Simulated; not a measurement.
Structure data:

```xyz
6
Lattice="5.7097 0.0000 0.0000 -2.8549 4.9448 0.0000 0.0000 0.0000 7.6645" Properties=species:S:1:pos:R:3 pbc="T T T"
Cs    2.8549    1.6483    1.9161
Cs    0.0000    3.2965    5.7484
Cs    0.0000    0.0000    0.0000
Cs    0.0000    0.0000    3.8323
Pt    2.8549    1.6483    5.7484
Pt    0.0000    3.2965    1.9161
```

### Characterise the structure given above.

Its composition is Cs$_{2}$Pt. Space group P6_3/mmc (No. 194), lattice primitive hexagonal. Prototype: Ni₂In type. The cell comprises 2 formula units: 4 Cs, 2 Pt. Pt bonds to eleven Cs at 3.30 to 3.83 Å. Cs takes two kinds of site: 2d with six Cs and five Pt (3.81 Å to Cs, 3.30 to 3.83 Å to Pt); 2a with eight Cs and six Pt (3.81 to 3.83 Å to Cs, 3.81 Å to Pt). The bonds build a three-dimensional framework.

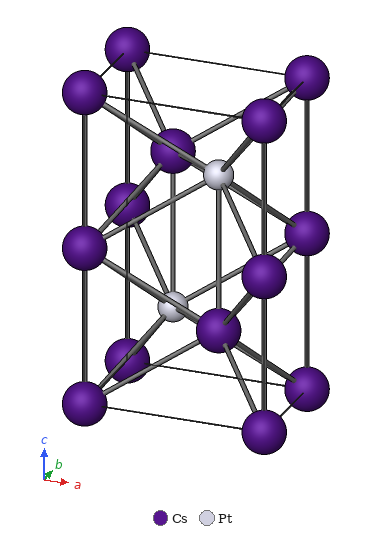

Structure drawing (ball-and-stick), viewed slightly off an axis. The conventional unit cell is outlined; an atom on or near a face, edge or corner is repeated at each equivalent position.

The initial geometry was a structure listed in the Materials Project. Earlier steps of the study may have refined or changed the cell and positions. An electronic-structure calculation with the program was run on it.

Timing: the r2SCAN+rVV10 single point behind this (6 atoms in its input) took 68 s (wall time) on 2 threads of Intel Xeon at 2.5 GHz (Skylake/Cascade Lake), with a peak memory of 1.2 GiB. Launch command: `dft run input.yaml --threads 2 --pin off --max-ram 2211MiB --backend cpu --events-out ev --progress --plain --runs-dir out`. The host was shared with other jobs. The program was a development build.
